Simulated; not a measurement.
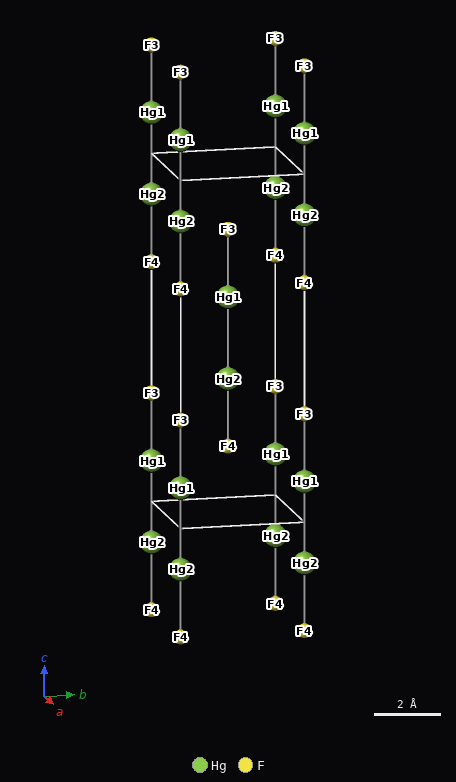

The structure (ball-and-stick view of the cell 2 times as large as that of the calculation, set on its symmetry axes, seen slightly off an axis; atoms are numbered from 1 in the order of the input).

## Run report: HgF, phonon calculation

System: HgF (4 atoms in the cell).
Method: DFT, PBEsol, PAW with the program's default frozen-core files, scalar-relativistic; harmonic phonons by finite displacements, no spin polarisation.

The structure derives from an entry of the Crystallography Open Database. It belongs to a series of runs on one base structure; here: zone-centre phonons by PAW under -2 GPa. Figures and captions count atoms from 1; the log counts them from 0 in places.

The input:
```yaml
crystal:
  lattice:
    - [-1.92952964726, 1.92952964726, 5.40846187247]
    - [1.92952964726, -1.92952964726, 5.40846187247]
    - [1.92952964726, 1.92952964726, -5.40846187247]
  atoms:
    - { symbol: Hg, position: [0.11724413391, 0.11724413391, 0.0] }
    - { symbol: Hg, position: [0.88275586609, 0.88275586609, 0.0] }
    - { symbol: F, position: [0.311878068847, 0.311878068847, 0.0] }
    - { symbol: F, position: [0.688121931153, 0.688121931153, 0.0] }
kpoints:
  mp_grid: { grid: [8, 8, 8] }
scf:
  occupations: { method: fixed }
hamiltonian:
  xc: pbesol
  pseudopotentials: { kind: paw }
phonons:
  supercell: [1, 1, 1]
```

Machine: 1 thread of Intel Xeon (Granite Rapids), 64 GiB of memory available, shared host.

Command:
```bash
dft run input.yaml --threads 1 --pin off --max-ram 3072MiB --backend cpu --events-out ev --progress --plain --runs-dir out
```

The program's output:
```
Engine: dft, x86_64-unknown-linux-gnu
Pseudopotentials: kind: paw
Pseudopotential: Hg, paw, valence charge 20, recommended cutoff 420 eV (normal), Hg.paw
Pseudopotential: F, paw, valence charge 7, recommended cutoff 420 eV (normal), F.paw
Functional definition: PBEsol
  exchange = pbesol_x
  correlation = pbesol_c
Crystal: 4 atoms, lattice volume = 80.545 Å³
Basis set: ecut = 420 eV, 1567 PW (Γ), exchange–correlation on 90×90×90 points (8 copies of the dense FFT grid, shifted against one another)
Bands: 33, of which v1, the nominal top of the filled ones, is band 27 counted from 1 (26 counted from 0)
Symmetry: 16 space group operations
k-points: 59 of 512
Non-local potential: Hg, projectors of the file, l = 0: 3, l = 1: 2, l = 2: 2, l = 3: 1
Non-local potential: F, projectors of the file, l = 0: 2, l = 1: 2, l = 2: 1
PAW form: soft (Blöchl's): semilocal exchange-correlation on the pseudo side does not see the compensation charge
PAW frozen core: Hg, regenerated for the run's functional, and the local potential with it (the file was generated under x = pbe(κ = 0.804, μ = 0.2195149727645171), c = pbe(β = 0.06672455060314922))
PAW frozen core: F, regenerated for the run's functional, and the local potential with it (the file was generated under x = pbe(κ = 0.804, μ = 0.2195149727645171), c = pbe(β = 0.06672455060314922))
PAW one-centre angular grid: Hg, 590 points (default); XC on 64 Gauss nodes
PAW one-centre angular grid: F, 110 points (default); XC on 64 Gauss nodes
Initial density: superposition of atomic densities (neutral atoms: chi_scale 0, normalization atom), corrected by the library's trained network
Initial wavefunctions: pseudopotential atomic-orbital guess
Functional: x = pbesol(κ = 0.804, μ = 0.12345679012345678), c = pbesol(β = 0.046)
SCF iter   1: F=—  HF=-28936.021330 eV  |F-HF|=—  |Δ(HF+E_count)|=         —  Δρ=1.41e-2  dr2=1.14e-1  ethr=1.77e-3  ⟨swp⟩=4.8  Hψ=6499  notcnv=0  defer=225
preconditioner: auto → Resta (q_TF=auto, 2.552 Å⁻¹)  ε∞=4.9  [insulator: Δε(μ)=2.223 eV  Ē_g=12.861 eV  n_scr=24 (ndim 8)  ℏωp=25.5 eV  f_vac=0.150  ε∞_Penn≈4.9]
SCF iter   2: F=—  HF=-28935.995863 eV  |F-HF|=—  |Δ(HF+E_count)|=   2.55e-2  Δρ=3.77e-3  dr2=5.61e-3  ethr=2.10e-4  ⟨swp⟩=2.0  Hψ=3662  notcnv=0  defer=232
SCF iter   3: F=—  HF=-28935.994756 eV  |F-HF|=—  |Δ(HF+E_count)|=   1.11e-3  Δρ=1.11e-3  dr2=8.81e-4  ethr=1.04e-5  ⟨swp⟩=2.1  Hψ=3109  notcnv=0  defer=235
SCF iter   4: F=—  HF=-28935.994721 eV  |F-HF|=—  |Δ(HF+E_count)|=   3.47e-5  Δρ=2.82e-4  dr2=8.23e-5  ethr=1.63e-6  ⟨swp⟩=3.0  Hψ=2924  notcnv=0  defer=235
SCF iter   5: F=—  HF=-28935.994726 eV  |F-HF|=—  |Δ(HF+E_count)|=   4.75e-6  Δρ=6.75e-5  dr2=4.97e-6  ethr=1.52e-7  ⟨swp⟩=2.3  Hψ=2680  notcnv=0  defer=84
SCF iter   6: F=—  HF=-28935.994753 eV  |F-HF|=—  |Δ(HF+E_count)|=   2.72e-5  Δρ=1.30e-5  dr2=2.37e-7  ethr=9.20e-9  ⟨swp⟩=2.0  Hψ=2858  notcnv=0  defer=84
SCF iter   7: F=—  HF=-28935.994753 eV  |F-HF|=—  |Δ(HF+E_count)|=   3.64e-7  Δρ=3.82e-6  dr2=2.41e-8  ethr=4.39e-10  ⟨swp⟩=2.0  Hψ=2837  notcnv=0  defer=84
SCF iter   8: F=—  HF=-28935.994753 eV  |F-HF|=—  |Δ(HF+E_count)|=   3.88e-8  Δρ=1.20e-6  dr2=1.68e-9  ethr=4.47e-11  ⟨swp⟩=2.0  Hψ=2836  notcnv=0  defer=84
SCF iter   9: F=-28935.994753 eV  HF=-28935.994753 eV  |F-HF|=9.46e-11  |Δ(HF+E_count)|=   3.73e-9  Δρ=2.74e-7  dr2=4.99e-11  ethr=1.00e-12  ⟨swp⟩=8.7  Hψ=9868  notcnv=0
SCF 1 converged in 9 iterations: F = -28935.994753 eV  dr2 = 4.99e-11
  greatest PAW one-centre occupation: 1.000 electrons in one spin orbital (limit 2), on the Hg atom at site 1 (counted from 0), in its partial waves of l = 0
Symmetry: 2 space group operations
k-points: 150 of 512 (time reversal used)
Initial density: handed on by an earlier stage of this run
Initial wavefunctions: those handed on with the density
iter 1 solved again at ethr=1.34e-7 eV; its pass at ethr=3.10e-3 eV (dr2=7.22e-5 eV) is discarded
SCF iter   1: F=—  HF=-28935.994751 eV  |F-HF|=—  |Δ(HF+E_count)|=         —  Δρ=2.08e-4  dr2=1.68e-5  ethr=1.34e-7  ⟨swp⟩=3.0  Hψ=20437  notcnv=0  defer=584
preconditioner: auto → Resta (q_TF=auto, 2.552 Å⁻¹)  ε∞=4.9  [insulator: Δε(μ)=2.187 eV  Ē_g=12.951 eV  n_scr=24 (ndim 8)  ℏωp=25.5 eV  f_vac=0.144  ε∞_Penn≈4.9]
SCF iter   2: F=—  HF=-28935.994722 eV  |F-HF|=—  |Δ(HF+E_count)|=   2.92e-5  Δρ=1.02e-4  dr2=3.10e-6  ethr=3.11e-8  ⟨swp⟩=2.1  Hψ=6539  notcnv=0  defer=209
SCF iter   3: F=—  HF=-28935.994750 eV  |F-HF|=—  |Δ(HF+E_count)|=   2.79e-5  Δρ=1.28e-5  dr2=5.63e-8  ethr=5.75e-9  ⟨swp⟩=2.0  Hψ=6767  notcnv=0  defer=209
SCF iter   4: F=—  HF=-28935.994750 eV  |F-HF|=—  |Δ(HF+E_count)|=   2.68e-9  Δρ=4.09e-6  dr2=1.14e-8  ethr=1.04e-10  ⟨swp⟩=2.0  Hψ=7286  notcnv=0  defer=209
SCF iter   5: F=—  HF=-28935.994750 eV  |F-HF|=—  |Δ(HF+E_count)|=  1.67e-10  Δρ=2.45e-6  dr2=3.60e-9  ethr=2.12e-11  ⟨swp⟩=2.0  Hψ=7591  notcnv=0  defer=209
SCF iter   6: F=—  HF=-28935.994750 eV  |F-HF|=—  |Δ(HF+E_count)|=  2.55e-10  Δρ=3.77e-7  dr2=1.00e-10  ethr=6.67e-12  ⟨swp⟩=2.0  Hψ=7546  notcnv=0  defer=209
SCF iter   7: F=—  HF=-28935.994750 eV  |F-HF|=—  |Δ(HF+E_count)|=  1.09e-10  Δρ=1.07e-7  dr2=1.13e-11  ethr=1.00e-12  ⟨swp⟩=1.0  Hψ=4744  notcnv=0  defer=209
SCF iter   8: F=-28935.994750 eV  HF=-28935.994750 eV  |F-HF|=7.28e-12  |Δ(HF+E_count)|=    0.00e0  Δρ=8.90e-8  dr2=4.40e-12  ethr=1.00e-12  ⟨swp⟩=5.1  Hψ=19607  notcnv=0
SCF 2 converged in 8 iterations: F = -28935.994750 eV  dr2 = 4.40e-12
Symmetry: 8 space group operations
k-points: 59 of 512 (time reversal used)
iter 1 solved again at ethr=1.25e-7 eV; its pass at ethr=3.10e-3 eV (dr2=6.74e-5 eV) is discarded
SCF iter   1: F=—  HF=-28935.994701 eV  |F-HF|=—  |Δ(HF+E_count)|=         —  Δρ=2.92e-4  dr2=4.35e-5  ethr=1.25e-7  ⟨swp⟩=3.3  Hψ=8504  notcnv=0  defer=222
preconditioner: auto → Resta (q_TF=auto, 2.552 Å⁻¹)  ε∞=4.9  [insulator: Δε(μ)=2.182 eV  Ē_g=12.952 eV  n_scr=24 (ndim 8)  ℏωp=25.5 eV  f_vac=0.144  ε∞_Penn≈4.9]
SCF iter   2: F=—  HF=-28935.994662 eV  |F-HF|=—  |Δ(HF+E_count)|=   3.92e-5  Δρ=1.42e-4  dr2=7.22e-6  ethr=8.06e-8  ⟨swp⟩=2.2  Hψ=2577  notcnv=0  defer=84
SCF iter   3: F=—  HF=-28935.994649 eV  |F-HF|=—  |Δ(HF+E_count)|=   1.24e-5  Δρ=4.01e-5  dr2=9.46e-7  ethr=1.34e-8  ⟨swp⟩=2.0  Hψ=2878  notcnv=0  defer=84
SCF iter   4: F=—  HF=-28935.994685 eV  |F-HF|=—  |Δ(HF+E_count)|=   3.54e-5  Δρ=1.89e-5  dr2=1.64e-7  ethr=1.75e-9  ⟨swp⟩=2.0  Hψ=2981  notcnv=0  defer=84
SCF iter   5: F=—  HF=-28935.994685 eV  |F-HF|=—  |Δ(HF+E_count)|=   1.97e-8  Δρ=6.46e-6  dr2=2.68e-8  ethr=3.04e-10  ⟨swp⟩=2.1  Hψ=2421  notcnv=0  defer=84
SCF iter   6: F=—  HF=-28935.994685 eV  |F-HF|=—  |Δ(HF+E_count)|=   1.57e-9  Δρ=2.58e-6  dr2=4.63e-9  ethr=4.97e-11  ⟨swp⟩=2.0  Hψ=2977  notcnv=0  defer=84
SCF iter   7: F=—  HF=-28935.994685 eV  |F-HF|=—  |Δ(HF+E_count)|=  5.46e-11  Δρ=7.61e-7  dr2=4.59e-10  ethr=8.58e-12  ⟨swp⟩=2.0  Hψ=2971  notcnv=0  defer=84
SCF iter   8: F=—  HF=-28935.994685 eV  |F-HF|=—  |Δ(HF+E_count)|=  2.15e-10  Δρ=1.78e-7  dr2=3.59e-11  ethr=1.00e-12  ⟨swp⟩=2.1  Hψ=2522  notcnv=0  defer=84
SCF iter   9: F=-28935.994685 eV  HF=-28935.994685 eV  |F-HF|=3.64e-12  |Δ(HF+E_count)|=  5.09e-11  Δρ=4.48e-8  dr2=1.86e-12  ethr=1.00e-12  ⟨swp⟩=5.1  Hψ=7851  notcnv=0
SCF 3 converged in 9 iterations: F = -28935.994685 eV  dr2 = 1.86e-12
  greatest PAW one-centre occupation: 1.000 electrons in one spin orbital (limit 2), on the Hg atom at site 0 (counted from 0), in its partial waves of l = 0
iter 1 solved again at ethr=7.09e-12 eV; its pass at ethr=3.10e-3 eV (dr2=3.83e-9 eV) is discarded
SCF iter   1: F=—  HF=-28935.994711 eV  |F-HF|=—  |Δ(HF+E_count)|=         —  Δρ=4.74e-6  dr2=4.67e-9  ethr=7.09e-12  ⟨swp⟩=2.0  Hψ=7788  notcnv=0  defer=84
preconditioner: auto → Resta (q_TF=auto, 2.552 Å⁻¹)  ε∞=4.9  [insulator: Δε(μ)=2.191 eV  Ē_g=12.949 eV  n_scr=24 (ndim 8)  ℏωp=25.5 eV  f_vac=0.144  ε∞_Penn≈4.9]
SCF iter   2: F=—  HF=-28935.994686 eV  |F-HF|=—  |Δ(HF+E_count)|=   2.49e-5  Δρ=2.42e-6  dr2=1.37e-9  ethr=7.09e-12  ⟨swp⟩=3.0  Hψ=4122  notcnv=0  defer=84
SCF iter   3: F=—  HF=-28935.994686 eV  |F-HF|=—  |Δ(HF+E_count)|=  8.73e-11  Δρ=1.19e-6  dr2=2.41e-10  ethr=2.53e-12  ⟨swp⟩=2.0  Hψ=2950  notcnv=0  defer=84
SCF iter   4: F=—  HF=-28935.994686 eV  |F-HF|=—  |Δ(HF+E_count)|=  6.55e-11  Δρ=3.62e-7  dr2=3.08e-11  ethr=1.00e-12  ⟨swp⟩=1.1  Hψ=1868  notcnv=0  defer=84
SCF iter   5: F=-28935.994686 eV  HF=-28935.994686 eV  |F-HF|=1.82e-11  |Δ(HF+E_count)|=  2.55e-11  Δρ=8.76e-8  dr2=4.09e-12  ethr=1.00e-12  ⟨swp⟩=5.0  Hψ=7743  notcnv=0
SCF 4 converged in 5 iterations: F = -28935.994686 eV  dr2 = 4.09e-12
iter 1 solved again at ethr=1.37e-7 eV; its pass at ethr=3.10e-3 eV (dr2=7.39e-5 eV) is discarded
SCF iter   1: F=—  HF=-28935.994770 eV  |F-HF|=—  |Δ(HF+E_count)|=         —  Δρ=3.44e-4  dr2=4.25e-5  ethr=1.37e-7  ⟨swp⟩=2.0  Hψ=18248  notcnv=0  defer=216
SCF iter   2: F=—  HF=-28935.994730 eV  |F-HF|=—  |Δ(HF+E_count)|=   3.96e-5  Δρ=1.48e-4  dr2=9.01e-6  ethr=7.88e-8  ⟨swp⟩=2.0  Hψ=5443  notcnv=0  defer=209
SCF iter   3: F=—  HF=-28935.994723 eV  |F-HF|=—  |Δ(HF+E_count)|=   6.95e-6  Δρ=1.83e-5  dr2=1.05e-7  ethr=1.67e-8  ⟨swp⟩=2.0  Hψ=7588  notcnv=0  defer=209
SCF iter   4: F=—  HF=-28935.994750 eV  |F-HF|=—  |Δ(HF+E_count)|=   2.67e-5  Δρ=6.51e-6  dr2=2.34e-8  ethr=1.95e-10  ⟨swp⟩=2.0  Hψ=6789  notcnv=0  defer=209
SCF iter   5: F=—  HF=-28935.994750 eV  |F-HF|=—  |Δ(HF+E_count)|=   3.96e-9  Δρ=2.24e-6  dr2=3.41e-9  ethr=4.34e-11  ⟨swp⟩=2.0  Hψ=7580  notcnv=0  defer=209
SCF iter   6: F=—  HF=-28935.994750 eV  |F-HF|=—  |Δ(HF+E_count)|=  6.66e-10  Δρ=7.23e-7  dr2=3.12e-10  ethr=6.31e-12  ⟨swp⟩=2.0  Hψ=7566  notcnv=0  defer=209
SCF iter   7: F=—  HF=-28935.994750 eV  |F-HF|=—  |Δ(HF+E_count)|=  2.73e-10  Δρ=6.19e-7  dr2=1.89e-10  ethr=1.00e-12  ⟨swp⟩=2.0  Hψ=7591  notcnv=0  defer=209
SCF iter   8: F=-28935.994750 eV  HF=-28935.994750 eV  |F-HF|=7.28e-12  |Δ(HF+E_count)|=  2.91e-11  Δρ=9.41e-8  dr2=5.82e-12  ethr=1.00e-12  ⟨swp⟩=5.0  Hψ=21352  notcnv=0
SCF 5 converged in 8 iterations: F = -28935.994750 eV  dr2 = 5.82e-12
iter 1 solved again at ethr=1.72e-7 eV; its pass at ethr=3.10e-3 eV (dr2=9.31e-5 eV) is discarded
SCF iter   1: F=—  HF=-28935.994748 eV  |F-HF|=—  |Δ(HF+E_count)|=         —  Δρ=3.64e-4  dr2=5.11e-5  ethr=1.72e-7  ⟨swp⟩=2.0  Hψ=7224  notcnv=0  defer=95
preconditioner: auto → Resta (q_TF=auto, 2.552 Å⁻¹)  ε∞=4.9  [insulator: Δε(μ)=2.180 eV  Ē_g=12.949 eV  n_scr=24 (ndim 8)  ℏωp=25.5 eV  f_vac=0.144  ε∞_Penn≈4.9]
SCF iter   2: F=—  HF=-28935.994714 eV  |F-HF|=—  |Δ(HF+E_count)|=   3.47e-5  Δρ=1.74e-4  dr2=1.15e-5  ethr=9.47e-8  ⟨swp⟩=2.1  Hψ=2245  notcnv=0  defer=79
SCF iter   3: F=—  HF=-28935.994703 eV  |F-HF|=—  |Δ(HF+E_count)|=   1.07e-5  Δρ=6.51e-5  dr2=1.84e-6  ethr=2.13e-8  ⟨swp⟩=2.0  Hψ=2900  notcnv=0  defer=79
SCF iter   4: F=—  HF=-28935.994727 eV  |F-HF|=—  |Δ(HF+E_count)|=   2.36e-5  Δρ=1.48e-5  dr2=9.23e-8  ethr=3.40e-9  ⟨swp⟩=2.0  Hψ=2968  notcnv=0  defer=79
SCF iter   5: F=—  HF=-28935.994727 eV  |F-HF|=—  |Δ(HF+E_count)|=   5.48e-9  Δρ=6.47e-6  dr2=2.93e-8  ethr=1.71e-10  ⟨swp⟩=2.1  Hψ=2792  notcnv=0  defer=79
SCF iter   6: F=—  HF=-28935.994727 eV  |F-HF|=—  |Δ(HF+E_count)|=   3.69e-9  Δρ=2.10e-6  dr2=5.07e-9  ethr=5.42e-11  ⟨swp⟩=2.0  Hψ=2979  notcnv=0  defer=79
SCF iter   7: F=—  HF=-28935.994727 eV  |F-HF|=—  |Δ(HF+E_count)|=   1.14e-9  Δρ=9.02e-7  dr2=7.49e-10  ethr=9.38e-12  ⟨swp⟩=2.2  Hψ=2863  notcnv=0  defer=79
SCF iter   8: F=—  HF=-28935.994727 eV  |F-HF|=—  |Δ(HF+E_count)|=  4.77e-10  Δρ=2.54e-7  dr2=5.32e-11  ethr=1.39e-12  ⟨swp⟩=2.0  Hψ=2797  notcnv=0  defer=79
SCF iter   9: F=-28935.994727 eV  HF=-28935.994727 eV  |F-HF|=1.46e-11  |Δ(HF+E_count)|=  9.82e-11  Δρ=7.53e-8  dr2=5.10e-12  ethr=1.00e-12  ⟨swp⟩=4.7  Hψ=8378  notcnv=0
SCF 6 converged in 9 iterations: F = -28935.994727 eV  dr2 = 5.10e-12
iter 1 solved again at ethr=3.53e-11 eV; its pass at ethr=3.10e-3 eV (dr2=1.91e-8 eV) is discarded
SCF iter   1: F=—  HF=-28935.994752 eV  |F-HF|=—  |Δ(HF+E_count)|=         —  Δρ=8.64e-6  dr2=1.43e-8  ethr=3.53e-11  ⟨swp⟩=2.0  Hψ=7295  notcnv=0  defer=79
preconditioner: auto → Resta (q_TF=auto, 2.552 Å⁻¹)  ε∞=4.9  [insulator: Δε(μ)=2.193 eV  Ē_g=12.952 eV  n_scr=24 (ndim 8)  ℏωp=25.5 eV  f_vac=0.144  ε∞_Penn≈4.9]
SCF iter   2: F=—  HF=-28935.994727 eV  |F-HF|=—  |Δ(HF+E_count)|=   2.54e-5  Δρ=3.85e-6  dr2=2.86e-9  ethr=2.64e-11  ⟨swp⟩=2.0  Hψ=3340  notcnv=0  defer=79
SCF iter   3: F=—  HF=-28935.994727 eV  |F-HF|=—  |Δ(HF+E_count)|=  3.64e-11  Δρ=2.24e-6  dr2=4.47e-10  ethr=5.30e-12  ⟨swp⟩=2.0  Hψ=2958  notcnv=0  defer=79
SCF iter   4: F=—  HF=-28935.994727 eV  |F-HF|=—  |Δ(HF+E_count)|=  4.04e-10  Δρ=2.79e-7  dr2=3.97e-11  ethr=1.00e-12  ⟨swp⟩=2.0  Hψ=2943  notcnv=0  defer=79
SCF iter   5: F=—  HF=-28935.994727 eV  |F-HF|=—  |Δ(HF+E_count)|=  1.09e-11  Δρ=1.62e-7  dr2=1.44e-11  ethr=1.00e-12  ⟨swp⟩=5.6  Hψ=7605  notcnv=0
SCF iter   6: F=-28935.994727 eV  HF=-28935.994727 eV  |F-HF|=1.82e-11  |Δ(HF+E_count)|=  7.28e-12  Δρ=6.11e-8  dr2=2.88e-12  ethr=1.00e-12  ⟨swp⟩=5.0  Hψ=7263  notcnv=0
SCF 7 converged in 6 iterations: F = -28935.994727 eV  dr2 = 2.88e-12
SCF converged after 9 iterations
Free energy (F): -28935.994753 eV
Harris-Foulkes:  -28935.994753 eV  (|F-HF|=9.46e-11)
Internal energy: -28935.994753 eV  (E = F + TS)
E sigma→0 (E₀):  -28935.994753 eV
Fermi energy:    6.095622 eV
--- Per-component energies (eV) ---
  E_band       = -1044.621066
  E_kinetic    = 1615.056624
  E_local      = -7341.428370  (includes V_loc(G=0)·N_el)
  E_nonlocal   = 302.746002
  E_hartree    = 3059.739000
  E_xc         = -591.660067
  E_vxc        = -721.450625  (∫ρ·V_xc dr)
  E_paw        = -19988.629480  (= ΣΔE_a)
  E_vpaw       = -1019.028592  (= ΣTr[D̂ρ^β])
  E_aug_tail   = 0.005684  (compensation charges beyond the density's cutoff)
  E_ewald      = -5992.566333
  E_core_change = 0.742188  (= ΣΔE_core)
  E_smearing   = -0.000000  (= −TS)
  E_closure    = 0.000000  (closes the sum)
  Σ components = -28935.994753   (vs F -28935.994753, Δ=0.00e0)
--- Forces (eV/Å), atoms counted from 1 ---
  atom   1  Hg    -0.00000000    -0.00000000    -0.00013039
  atom   2  Hg     0.00000000    -0.00000000     0.00013039
  atom   3  F     -0.00000000    -0.00000000    -0.00003626
  atom   4  F      0.00000000     0.00000000     0.00003626
  max |Σ_I F_I| component: 1.21e-17 eV/Å
--- Band table (eV; the first three rows and the last of 59) ---
  k-point 0: bands = ["-106.2089", "-106.1996", "-54.8146", "-54.6348", "-54.5699", "-54.5699", "-54.5541", "-54.5541", "-14.7243", "-14.4178", "-0.1925", "1.4199", "1.4199", "1.7833", "1.8691", "1.8691", "1.9494", "1.9752", "2.1396", "2.3859", "3.2285", "3.2471", "4.1118", "4.4689", "4.4689", "4.5335", "4.5335", "10.4605", "12.7700", "15.3393", "15.3393", "18.1342", "18.5521"]
  k-point 1: bands = ["-106.2089", "-106.1996", "-54.8145", "-54.6349", "-54.5701", "-54.5701", "-54.5542", "-54.5542", "-14.6970", "-14.4339", "-0.1717", "1.3198", "1.3947", "1.7327", "1.8495", "1.8583", "1.9255", "2.0437", "2.0866", "2.4143", "3.1639", "3.2671", "3.9978", "4.4544", "4.5363", "4.6929", "5.0801", "10.5778", "12.9131", "14.2263", "14.4203", "16.5718", "17.3855"]
  k-point 2: bands = ["-106.2089", "-106.1996", "-54.8143", "-54.6350", "-54.5707", "-54.5704", "-54.5546", "-54.5544", "-14.6323", "-14.4743", "-0.1291", "1.0555", "1.3516", "1.5849", "1.7439", "1.9233", "2.0107", "2.0203", "2.2506", "2.4891", "3.1533", "3.3831", "4.1583", "4.3987", "4.5177", "5.0700", "5.6257", "10.8441", "12.4337", "12.7211", "14.4867", "15.2830", "15.6113"]
  k-point 58: bands = ["-106.2089", "-106.1996", "-54.8137", "-54.6357", "-54.5702", "-54.5702", "-54.5538", "-54.5538", "-14.7127", "-14.4251", "-0.0554", "1.0429", "1.0429", "1.1899", "1.6904", "2.0474", "2.1998", "2.3232", "2.5487", "2.5984", "2.5984", "4.0153", "4.0153", "4.2320", "4.5621", "4.5621", "5.4684", "8.2828", "15.1623", "15.5706", "15.5706", "17.6502", "18.3900"]
--- Phonons: 6 displaced members + reference (amplitude 0.0025 Å, Σ member SCF iterations 45) ---
  symmetry images taken by strict's conditions (phonons.symmetry_images: auto; settled by no image being taken that strict refuses)
  ASR residual: 3.295e-4 → 0.000e0 eV/Å²; symmetrization residual: 3.513e-4 eV/Å²
  largest component of a force at the reference: 1.3e-4 eV/Å
  ASR residual per site (eV/Å²): 3.29e-4 3.29e-4 2.71e-5 2.71e-5
  Γ frequencies (cm⁻¹): 0.00 0.00 0.00 30.55 30.55 61.17 61.17 170.77 170.77 176.72 365.72 371.47
  density of states and harmonic sums: on the 17×17×22 q-mesh, interpolated from the force constants of a 1×1×1 supercell (no non-analytic term)
  largest difference from the sums on the solved wave vectors: F 1.06e-1 eV, S 1.06e-4 and C_V 6.58e-5 eV/K
  zero-point energy: 0.092715 eV/cell   skipped modes (ω ≤ 0): 5076, of them read as no rigid motion or as one in doubt: 5073 (3.000e0 modes/cell left out, lowest -34.96 cm⁻¹)   left out of the sums: 2.50e-1 of the cell's modes: C_V's classical limit lies that fraction below 3 k_B per atom; for a crystal, a wire or a layer, F and S can be off by more, and a phonons.interpolated_qmesh denser along its periods is the remedy for the sampling
```

Results in brief:

- outcome: converged
- space group (tolerance 0.01 Å): I4/mmm (139)
- electrons treated: 54
- free energy: −28935.9948 eV
- Fermi energy: 6.096 eV
- gap on the k-point mesh: 2.19 eV
- largest force (length of the vector): under 0.001 eV/Å
- wall time: 58 s
- peak memory: 0.68 GiB

Notes:

Spin–orbit coupling is left out, which matters for Hg.
